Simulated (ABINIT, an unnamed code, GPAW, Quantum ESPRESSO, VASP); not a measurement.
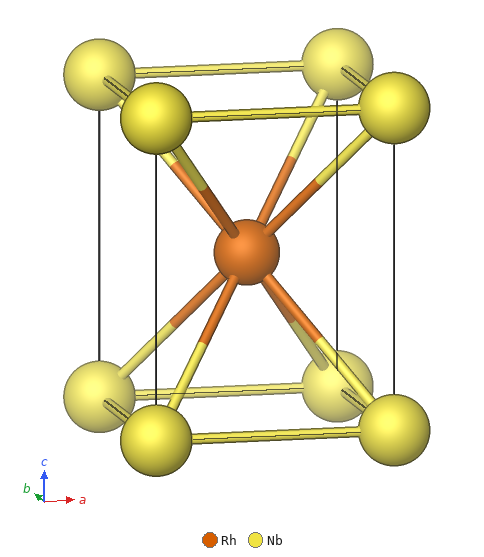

NbRh, CuAu (L1₀) type, space group P4/mmm (No. 123), a = 2.842 Å, b = 2.842 Å, c = 3.809 Å, α = 90.00°, β = 90.00°, γ = 90.00° (15.38 Å³/atom). A ball-and-stick rendering, viewed slightly off an axis. Thin lines show the conventional unit cell, with boundary atoms drawn in all their periodic places. The cell is a structure as deposited in the Crystallography Open Database.

The cell was scaled uniformly, at fixed shape and fractional positions, in six programs or potential sets. Alike in all runs: functional PBE; k mesh 9 × 9 × 7 on the run's cell of 2 atoms; occupations fermi-dirac, width 0.05 eV; no spin polarisation; no spin-orbit coupling.

Energies from VASP (PBE potentials, release 64 Rh_pv, Nb_sv):

| volume (Å³/atom) | E − E(lowest point) (meV/atom) |
| --- | --- |
| 14.460 | 99.36 |
| 14.767 | 57.76 |
| 15.075 | 28.19 |
| 15.383 | 9.40 |
| 15.690 | 0.34 |
| 15.998 | 0.00 |
| 16.306 | 7.52 |

**Fit a third-order Birch-Murnaghan equation of state to these points.**

V0 = 15.86 Å³/atom, B0 = 221 GPa and B0′ = 4.4. V0 lies 3.1 % above the volume of the cell as given.

The same fit in all programs:

```tsv
program	V0 (Å³/atom)	B0 (GPa)	B0′
VASP (PBE potentials, release 64 Rh_pv, Nb_sv)	15.86	221	4.4
GPAW (PAW data 1.2.1)	15.87	220	4.4
unnamed code (unnamed-code PAW soft_1)	15.86	221	4.4
Quantum ESPRESSO (SSSP 1.3 efficiency)	?	?	?
unnamed-code LAPW (all-electron)	15.86	221	4.4
ABINIT (JTH PAW PBE v2.0)	15.86	220	4.4
```

**Estimate the row of Quantum ESPRESSO (SSSP 1.3 efficiency).**

V0 = 15.87 Å³/atom, B0 = 221 GPa and B0′ = 4.4. The other rows span 15.86 to 15.87 Å³/atom and 220 to 221 GPa.

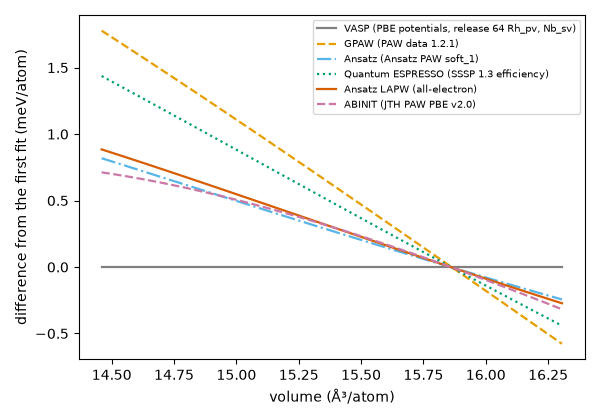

Each fitted curve, counted from its own minimum, less that of VASP (PBE potentials, release 64 Rh_pv, Nb_sv). With one functional throughout, the spread comes from potentials, basis sets and numerical settings; B0′ is uncertain by a few tenths over so narrow a range.

Caveat: the cell was scaled at fixed shape and fractional positions, which overstates the stiffness of a crystal with free parameters, most of all of layers and chains.

Wall time of the runs with 2 atoms in the input: PBE equation of state in the unnamed code (2 runs), 13 s to 5.1 min each on one thread. They ran on various Arm Neoverse and Intel Xeon processors. The hosts were shared with other jobs. The unnamed code was a development build. Quantum ESPRESSO was version 7.5.
